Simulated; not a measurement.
## HfTi$_{3}$Al$_{12}$: geometry relaxation (part 1 of 2)

HfTi$_{3}$Al$_{12}$ (16 atoms in the cell), computed with DFT PBEsol, scalar-relativistic, plane waves, PAW, no spin polarisation.

The structure derives from a Materials Project entry. It belongs to a series of runs on one base structure; here: 1 of 4 Ti sites taken by Hf, cell and atoms relaxed.

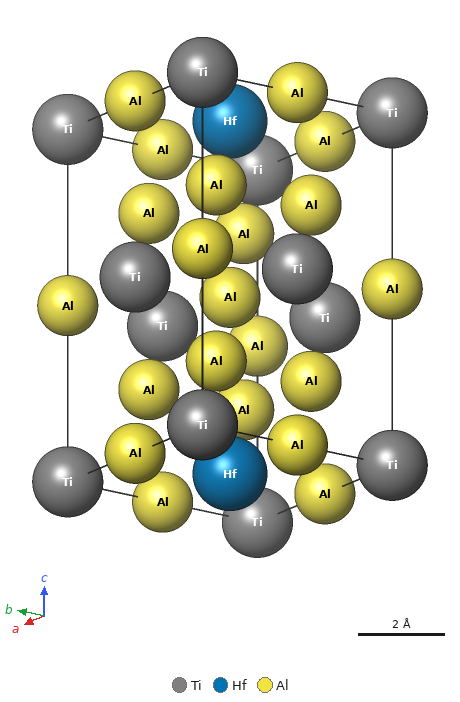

*The structure as given in the input (spheres-only view of the cell of the calculation, seen at an oblique angle). An atom can appear more than once, as a periodic image.*

### Input file
```yaml
crystal:
  lattice:
    - [3.8398196103, -3.8398196103, 0.0]
    - [-3.8398196103, -3.8398196103, 0.0]
    - [0.0, 0.0, -8.6241637889]
  atoms:
    - { symbol: Ti, position: [0.0, 0.5, 0.5] }
    - { symbol: Hf, position: [0.5, 0.5, 0.0] }
    - { symbol: Ti, position: [0.5, 1.0, 0.5] }
    - { symbol: Ti, position: [0.0, 1.0, 1.0] }
    - { symbol: Al, position: [0.0, 0.5, 0.0] }
    - { symbol: Al, position: [0.5, 0.5, 0.5] }
    - { symbol: Al, position: [0.5, 1.0, 0.0] }
    - { symbol: Al, position: [0.0, 1.0, 0.5] }
    - { symbol: Al, position: [0.75, 0.25, 0.25] }
    - { symbol: Al, position: [0.25, 0.25, 0.75] }
    - { symbol: Al, position: [0.25, 0.75, 0.25] }
    - { symbol: Al, position: [0.75, 0.75, 0.75] }
    - { symbol: Al, position: [0.25, 0.25, 0.25] }
    - { symbol: Al, position: [0.75, 0.25, 0.75] }
    - { symbol: Al, position: [0.75, 0.75, 0.25] }
    - { symbol: Al, position: [0.25, 0.75, 0.75] }
basis:
  ecutwfc: 420
kpoints:
  mp_grid: { grid: [8, 8, 4] }
hamiltonian:
  xc: pbesol
scf:
  occupations: { method: gaussian, width: 0.1 }
output:
  forces: true
  stress: true
  eigenvalues: true
relax:
  adjacent_minimum: "off"
  f_tol: 0.015
  max_steps: 60
  cell: { stress_tol: 0.15 }
```

Hardware: 2 threads of Intel Xeon (Granite Rapids), 192 GiB of memory available, shared host.

Command:
```bash
dft run input.yaml --threads 2 --pin off --max-ram 5120MiB --backend cpu --events-out ev --progress --plain --runs-dir out
```

### The program's output
```
Engine: dft, x86_64-unknown-linux-gnu
Pseudopotentials: kind: paw
Pseudopotential: Ti, paw, valence charge 12, recommended cutoff 420 eV (normal), Ti.paw
Pseudopotential: Hf, paw, valence charge 26, recommended cutoff 420 eV (normal), Hf.paw
Pseudopotential: Al, paw, valence charge 3, recommended cutoff 420 eV (normal), Al.paw
Functional definition: PBEsol
  exchange = pbesol_x
  correlation = pbesol_c
Crystal: 16 atoms, lattice volume = 254.313 Å³
Basis set: ecut = 420 eV, 4953 PW (Γ), exchange–correlation on 80×80×120 points (8 copies of the dense FFT grid, shifted against one another)
Bands: 65, of which v1, the nominal top of the filled ones, is band 49 counted from 1 (48 counted from 0)
Symmetry: 16 space group operations
Space group: P4/mmm (ITA 123), of the structure as read, at distance tolerance 6.3e-5 Å
k-points: 45 of 256
Non-local potential: Ti, projectors of the file, l = 0: 3, l = 1: 2, l = 2: 3, l = 3: 1
Non-local potential: Hf, projectors of the file, l = 0: 3, l = 1: 2, l = 2: 2, l = 3: 3
Non-local potential: Al, projectors of the file, l = 0: 2, l = 1: 2, l = 2: 1
PAW form: soft (Blöchl's): semilocal exchange-correlation on the pseudo side does not see the compensation charge
PAW frozen core: Ti, regenerated for the run's functional, and the local potential with it (the file was generated under x = pbe(κ = 0.804, μ = 0.2195149727645171), c = pbe(β = 0.06672455060314922))
PAW frozen core: Hf, regenerated for the run's functional, and the local potential with it (the file was generated under x = pbe(κ = 0.804, μ = 0.2195149727645171), c = pbe(β = 0.06672455060314922))
PAW frozen core: Al, regenerated for the run's functional, and the local potential with it (the file was generated under x = pbe(κ = 0.804, μ = 0.2195149727645171), c = pbe(β = 0.06672455060314922))
PAW one-centre angular grid: Ti, 590 points (default); XC on 64 Gauss nodes
PAW one-centre angular grid: Hf, 590 points (default); XC on 64 Gauss nodes
PAW one-centre angular grid: Al, 110 points (default); XC on 64 Gauss nodes
Initial density: superposition of atomic densities (neutral atoms: chi_scale 0, normalization atom), corrected by the library's trained network
Initial wavefunctions: pseudopotential atomic-orbital guess
Functional: x = pbesol(κ = 0.804, μ = 0.12345679012345678), c = pbesol(β = 0.046)
SCF iter   1: F=—  HF=-29320.653079 eV  |F-HF|=—  |Δ(HF+E_count)|=         —  Δρ=5.76e-3  dr2=2.06e-1  ethr=1.77e-3  ⟨swp⟩=7.7  Hψ=12178  notcnv=0
preconditioner: auto → Kerker (q_TF=auto, 2.327 Å⁻¹)  [metal: Δε(μ)=0.004 eV  Ē_g=7.106 eV  σ=0.100 eV  W_gap=0.02  n_scr=50 (ndim 8)  ℏωp=18.9 eV  f_vac=0.000  D(μ)=6.30/eV (n_scr^D=36)]
SCF iter   2: F=—  HF=-29320.641491 eV  |F-HF|=—  |Δ(HF+E_count)|=   1.16e-2  Δρ=2.74e-3  dr2=5.54e-2  ethr=2.10e-4  ⟨swp⟩=2.0  Hψ=3660  notcnv=0  defer=121
SCF iter   3: F=—  HF=-29320.637330 eV  |F-HF|=—  |Δ(HF+E_count)|=   4.16e-3  Δρ=5.00e-4  dr2=1.25e-3  ethr=5.65e-5  ⟨swp⟩=2.0  Hψ=2950  notcnv=0  defer=121
SCF iter   4: F=—  HF=-29320.637298 eV  |F-HF|=—  |Δ(HF+E_count)|=   3.25e-5  Δρ=2.38e-4  dr2=2.91e-4  ethr=1.28e-6  ⟨swp⟩=2.0  Hψ=4787  notcnv=0  defer=121
SCF iter   5: F=—  HF=-29320.637069 eV  |F-HF|=—  |Δ(HF+E_count)|=   2.29e-4  Δρ=9.60e-5  dr2=3.25e-5  ethr=2.97e-7  ⟨swp⟩=2.0  Hψ=4765  notcnv=0  defer=121
SCF iter   6: F=—  HF=-29320.637191 eV  |F-HF|=—  |Δ(HF+E_count)|=   1.22e-4  Δρ=3.90e-5  dr2=6.29e-6  ethr=3.32e-8  ⟨swp⟩=2.0  Hψ=4901  notcnv=0  defer=219
SCF iter   7: F=—  HF=-29320.637190 eV  |F-HF|=—  |Δ(HF+E_count)|=   1.05e-6  Δρ=7.65e-6  dr2=3.26e-7  ethr=6.41e-9  ⟨swp⟩=2.0  Hψ=3366  notcnv=0  defer=221
SCF iter   8: F=-29320.637189 eV  HF=-29320.637189 eV  |F-HF|=6.68e-9  |Δ(HF+E_count)|=   3.55e-8  Δρ=1.50e-6  dr2=8.74e-9  ethr=1.02e-10  ⟨swp⟩=10.6  Hψ=11578  notcnv=0
SCF 1 converged in 8 iterations: F = -29320.637189 eV  dr2 = 8.74e-9
  greatest PAW one-centre occupation: 0.999 electrons in one spin orbital (limit 2), on the Ti atom at site 0 (counted from 0), in its partial waves of l = 0
relax step   1: F+E_penalty+E_count = -29320.63718949 eV  Δ(F+E_penalty+E_count) = +0.000e0 eV  max|allowed force component| = 1.882e-1 eV/Å  Δτ_max = 0.0000 Å  P = +0.273 GPa  Ω = 254.313 Å³  (8 SCF iters, dr2 threshold 1.00e-7 eV, accepted)
Crystal: 16 atoms, lattice volume = 255.262 Å³
Basis set: ecut = 420 eV, 4969 PW (Γ), exchange–correlation on 80×80×120 points (8 copies of the dense FFT grid, shifted against one another)
Initial density: handed on by an earlier stage of this run
Initial wavefunctions: those handed on with the density
iter 1 solved again at ethr=8.50e-4 eV; its pass at ethr=3.10e-3 eV (dr2=8.33e-1 eV) is discarded
SCF iter   1: F=—  HF=-29320.702085 eV  |F-HF|=—  |Δ(HF+E_count)|=         —  Δρ=7.49e-3  dr2=8.30e-1  ethr=8.50e-4  ⟨swp⟩=1.1  Hψ=12727  notcnv=0
preconditioner: auto → Kerker (q_TF=auto, 2.326 Å⁻¹)  [metal: Δε(μ)=0.021 eV  Ē_g=7.037 eV  σ=0.100 eV  W_gap=0.12  n_scr=50 (ndim 8)  ℏωp=18.9 eV  f_vac=0.000  D(μ)=6.14/eV (n_scr^D=36)]
SCF iter   2: F=—  HF=-29320.665495 eV  |F-HF|=—  |Δ(HF+E_count)|=   3.66e-2  Δρ=3.75e-3  dr2=2.52e-1  ethr=8.47e-4  ⟨swp⟩=1.0  Hψ=2925  notcnv=0
SCF iter   3: F=—  HF=-29320.649599 eV  |F-HF|=—  |Δ(HF+E_count)|=   1.59e-2  Δρ=4.16e-4  dr2=2.50e-3  ethr=2.57e-4  ⟨swp⟩=1.2  Hψ=2938  notcnv=0
SCF iter   4: F=—  HF=-29320.649545 eV  |F-HF|=—  |Δ(HF+E_count)|=   5.40e-5  Δρ=3.51e-4  dr2=5.21e-4  ethr=2.56e-6  ⟨swp⟩=2.0  Hψ=5112  notcnv=0
SCF iter   5: F=—  HF=-29320.649402 eV  |F-HF|=—  |Δ(HF+E_count)|=   1.43e-4  Δρ=9.02e-5  dr2=5.76e-5  ethr=5.31e-7  ⟨swp⟩=2.0  Hψ=5107  notcnv=0
SCF iter   6: F=—  HF=-29320.649384 eV  |F-HF|=—  |Δ(HF+E_count)|=   1.85e-5  Δρ=2.51e-5  dr2=6.42e-6  ethr=5.87e-8  ⟨swp⟩=2.0  Hψ=4394  notcnv=0
SCF iter   7: F=-29320.649383 eV  HF=-29320.649383 eV  |F-HF|=1.99e-7  |Δ(HF+E_count)|=   6.05e-7  Δρ=7.26e-6  dr2=1.75e-7  ethr=1.63e-9  ⟨swp⟩=8.1  Hψ=12251  notcnv=0
SCF 2 converged in 7 iterations: F = -29320.649383 eV  dr2 = 1.75e-7
  greatest PAW one-centre occupation: 0.999 electrons in one spin orbital (limit 2), on the Ti atom at site 2 (counted from 0), in its partial waves of l = 0
relax step   2: F+E_penalty+E_count = -29320.64938305 eV  Δ(F+E_penalty+E_count) = -1.219e-2 eV  max|allowed force component| = 1.434e-1 eV/Å  Δτ_max = 0.0513 Å  P = -0.186 GPa  Ω = 255.262 Å³  energy of the carried Pulay correction = -2.993e-4 eV  (7 SCF iters, dr2 threshold 1.60e-6 eV, accepted)
Crystal: 16 atoms, lattice volume = 254.837 Å³
iter 1 solved again at ethr=1.55e-4 eV; its pass at ethr=3.10e-3 eV (dr2=1.52e-1 eV) is discarded
SCF iter   1: F=—  HF=-29320.672668 eV  |F-HF|=—  |Δ(HF+E_count)|=         —  Δρ=3.24e-3  dr2=1.53e-1  ethr=1.55e-4  ⟨swp⟩=1.1  Hψ=11225  notcnv=0
preconditioner: auto → Kerker (q_TF=auto, 2.327 Å⁻¹)  [metal: Δε(μ)=0.006 eV  Ē_g=7.093 eV  σ=0.100 eV  W_gap=0.03  n_scr=50 (ndim 8)  ℏωp=18.9 eV  f_vac=0.000  D(μ)=6.49/eV (n_scr^D=36)]
SCF iter   2: F=—  HF=-29320.666042 eV  |F-HF|=—  |Δ(HF+E_count)|=   6.63e-3  Δρ=1.60e-3  dr2=4.57e-2  ethr=1.55e-4  ⟨swp⟩=1.0  Hψ=2925  notcnv=0
SCF iter   3: F=—  HF=-29320.663231 eV  |F-HF|=—  |Δ(HF+E_count)|=   2.81e-3  Δρ=1.79e-4  dr2=4.39e-4  ethr=4.67e-5  ⟨swp⟩=1.2  Hψ=2933  notcnv=0
SCF iter   4: F=—  HF=-29320.663373 eV  |F-HF|=—  |Δ(HF+E_count)|=   1.41e-4  Δρ=1.49e-4  dr2=8.51e-5  ethr=4.48e-7  ⟨swp⟩=2.0  Hψ=5118  notcnv=0
SCF iter   5: F=—  HF=-29320.663308 eV  |F-HF|=—  |Δ(HF+E_count)|=   6.45e-5  Δρ=3.79e-5  dr2=9.40e-6  ethr=8.68e-8  ⟨swp⟩=2.0  Hψ=5099  notcnv=0
SCF iter   6: F=-29320.663304 eV  HF=-29320.663305 eV  |F-HF|=7.48e-7  |Δ(HF+E_count)|=   3.21e-6  Δρ=8.74e-6  dr2=8.23e-7  ethr=1.31e-9  ⟨swp⟩=7.9  Hψ=12699  notcnv=0
SCF 3 converged in 6 iterations: F = -29320.663304 eV  dr2 = 8.23e-7
relax step   3: F+E_penalty+E_count = -29320.66330413 eV  Δ(F+E_penalty+E_count) = -1.392e-2 eV  max|allowed force component| = 4.365e-3 eV/Å  Δτ_max = 0.0218 Å  P = -0.019 GPa  Ω = 254.837 Å³  energy of the carried Pulay correction = -1.654e-4 eV  (6 SCF iters, dr2 threshold 1.29e-6 eV, accepted)
Initial wavefunctions: pseudopotential atomic-orbital guess (no wavefunctions were taken with the density)
iter 1 solved again at ethr=3.48e-7 eV; its pass at ethr=3.10e-3 eV (dr2=3.41e-4 eV) is discarded
SCF iter   1: F=—  HF=-29320.663337 eV  |F-HF|=—  |Δ(HF+E_count)|=         —  Δρ=2.46e-5  dr2=8.81e-7  ethr=3.48e-7  ⟨swp⟩=3.0  Hψ=18708  notcnv=0
preconditioner: auto → Kerker (q_TF=auto, 2.327 Å⁻¹)  [metal: Δε(μ)=0.010 eV  Ē_g=7.076 eV  σ=0.100 eV  W_gap=0.06  n_scr=50 (ndim 8)  ℏωp=18.9 eV  f_vac=0.000  D(μ)=6.43/eV (n_scr^D=36)]
SCF iter   2: F=—  HF=-29320.663483 eV  |F-HF|=—  |Δ(HF+E_count)|=   1.46e-4  Δρ=1.34e-5  dr2=4.57e-7  ethr=8.99e-10  ⟨swp⟩=2.0  Hψ=5134  notcnv=0
SCF iter   3: F=—  HF=-29320.663483 eV  |F-HF|=—  |Δ(HF+E_count)|=   2.65e-7  Δρ=3.48e-6  dr2=8.26e-8  ethr=4.66e-10  ⟨swp⟩=2.0  Hψ=3253  notcnv=0
SCF iter   4: F=—  HF=-29320.663483 eV  |F-HF|=—  |Δ(HF+E_count)|=   2.63e-8  Δρ=2.65e-6  dr2=2.53e-9  ethr=8.43e-11  ⟨swp⟩=2.0  Hψ=4962  notcnv=0
iter 5 did not close the SCF: its close was put off for the readings that it lacked (scf_convergence_deferred on its scf_iter line)
SCF iter   5: F=-29320.663483 eV  HF=-29320.663483 eV  |F-HF|=4.62e-10  |Δ(HF+E_count)|=   1.10e-8  Δρ=3.75e-7  dr2=4.53e-10  ethr=2.58e-12  ⟨swp⟩=2.2  Hψ=5058  notcnv=0
SCF iter   6: F=-29320.663483 eV  HF=-29320.663483 eV  |F-HF|=2.18e-11  |Δ(HF+E_count)|=  1.93e-10  Δρ=8.28e-8  dr2=2.06e-11  ethr=1.00e-12  ⟨swp⟩=3.2  Hψ=8912  notcnv=0
SCF 4 converged in 6 iterations: F = -29320.663483 eV  dr2 = 2.06e-11
relax step   4: F+E_penalty+E_count = -29320.66348271 eV  Δ(F+E_penalty+E_count) = -1.786e-4 eV  max|allowed force component| = 4.366e-3 eV/Å  Δτ_max = 0.0000 Å  P = -0.018 GPa  Ω = 254.837 Å³  stress off target by 2.03e-2 GPa  SCF on the basis re-selected at this cell (its energy is not comparable with the rows above)  (6 SCF iters)
```

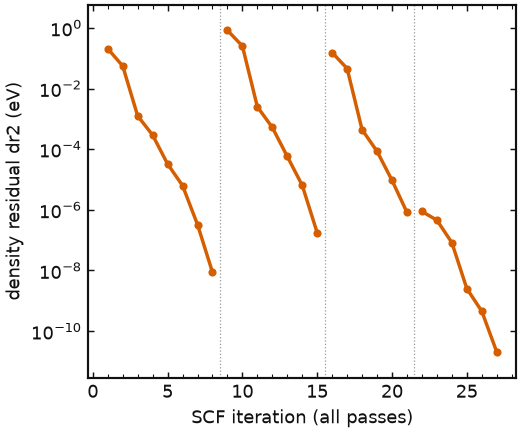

*Convergence of the self-consistent field: density residual dr2 against the SCF iteration. The dotted lines part the SCF passes of the relaxation: geometry steps, rejected trials and re-solves on a re-selected basis.*

The passes take 8, 7, 6 and 6 iterations.

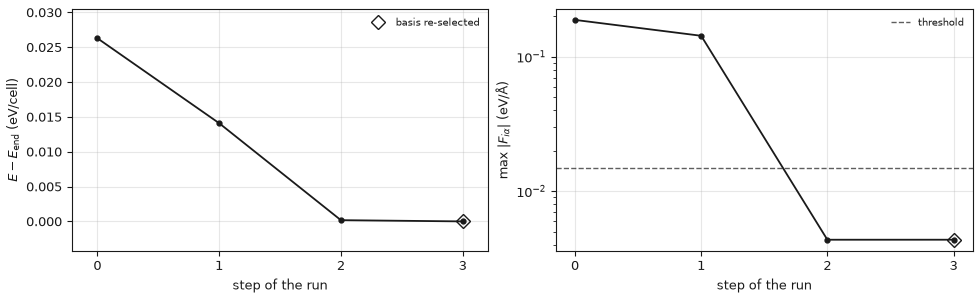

*Progress of the relaxation, step by step (the first geometry is step 0 here and step 1 in the log).*

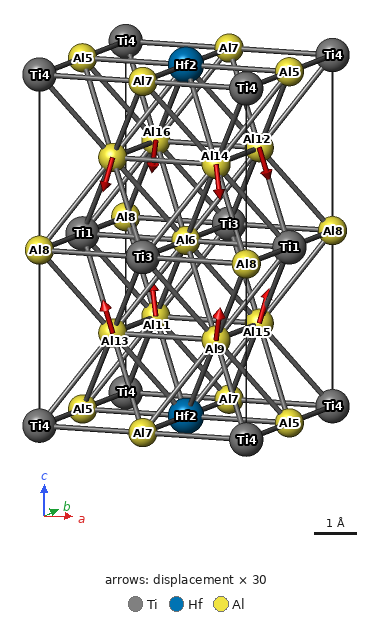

*The starting structure with the displacements as red arrows, magnified 30 times (ball-and-stick view of the cell of the calculation, seen slightly off an axis).*

The largest moves relative to the cell, 0.030 Å, are those of 8 atoms (Al9, Al10, Al11, Al12 and others). Ti and Hf stay in place. The drawn cell changes as follows: a = b 5.430 → 5.436 Å (+0.1 %), c 8.624 → 8.623 Å (0.0 %); the volume changes by +0.2 %. Distances before and after: Hf2–Al10 2.887 → 2.915 Å, Al8–Al10 2.887 → 2.861 Å, Al5–Al10 2.887 → 2.909 Å, Ti1–Al10 2.887 → 2.867 Å. The space group stays P4/mmm (No. 123). The energy falls by 26.1 meV per cell of the calculation in 2 geometry steps. Largest force component: 0.19 eV/Å at the start, 0.0044 eV/Å at the end. Pressure: 0.27 GPa at the start and −0.02 GPa at the end. A last SCF at the same geometry on a re-selected plane-wave basis shifts the energy by −0.2 meV per cell of the calculation. (Atoms are counted from 1 in the order of the input.)

```
basis re-selected at this cell: Δ(F+E_penalty+E_count) = -1.786e-4 eV, ΔP = +0.001 GPa vs the last step (what re-selecting the basis moved, of the pressure what is left beyond the Pulay correction that the steps carried, after the strain that the cell walked since its last selection, with what the two solves' SCF thresholds leave and, on support functions, any second-order correction that the steps lacked; it is no measure of the basis error at this ecutwfc). This SCF's stress stands 2.03e-2 GPa from its target on what of the cell is left free (relax.cell.stress_tol is 1.50e-1 GPa) and its largest allowed force component is 4.37e-3 eV/Å (relax.f_tol is 1.50e-2 eV/Å): within both
SCF converged after 6 iterations
Free energy (F): -29320.663483 eV
Harris-Foulkes:  -29320.663483 eV  (|F-HF|=2.18e-11)
Internal energy: -29320.631358 eV  (E = F + TS)
E sigma→0 (E₀):  -29320.647421 eV
Entropy (-TS):   -0.032124 eV (-2.008 meV/atom)
Fermi energy:    10.220029 eV
```

Run time: the PBEsol cell relaxation behind this (16 atoms in its input) took 55 s on 2 threads of Intel Xeon 6975P-C (Granite Rapids). The machine was shared, and the program was a development build.
